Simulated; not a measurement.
Consider ScCd.

Space group Pm-3m. The cell comes from a database of computed structures, not from a measurement.

```
Sc Cd
1.0
     3.52626    0.00000    0.00000
     0.00000    3.52626    0.00000
     0.00000    0.00000    3.52626
Sc Cd
1 1
Cartesian
  1.7631 1.7631 1.7631
  0.0000 0.0000 0.0000
```

Method: DFT PBE, scalar-relativistic, plane waves, PAW.

> What makes up the frontier states of this crystal?

The calculation finds no gap at the Fermi level.
The states at the Fermi level: Sc 3d (over 95 %) by Löwdin projection on a minimal orbital set; in space Sc about 60 % and Cd about 40 %. The two measures disagree here: the projection uses a minimal set of atomic orbitals, while the spatial cells share out diffuse density by volume.

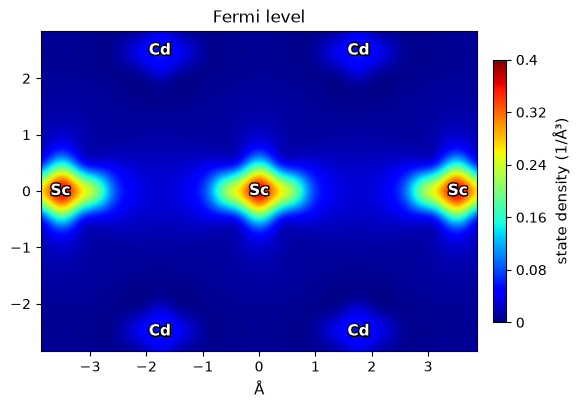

Computed densities of these states (window −0.25 to +0.25 eV about the Fermi level) on the (11̄0) plane of the conventional cell.

Core electrons are frozen (PAW), so the fields are smoothed inside the atomic spheres.

The run took 2 s on 1 thread of Arm Neoverse V2 (shared host), peak memory 0.33 GiB.
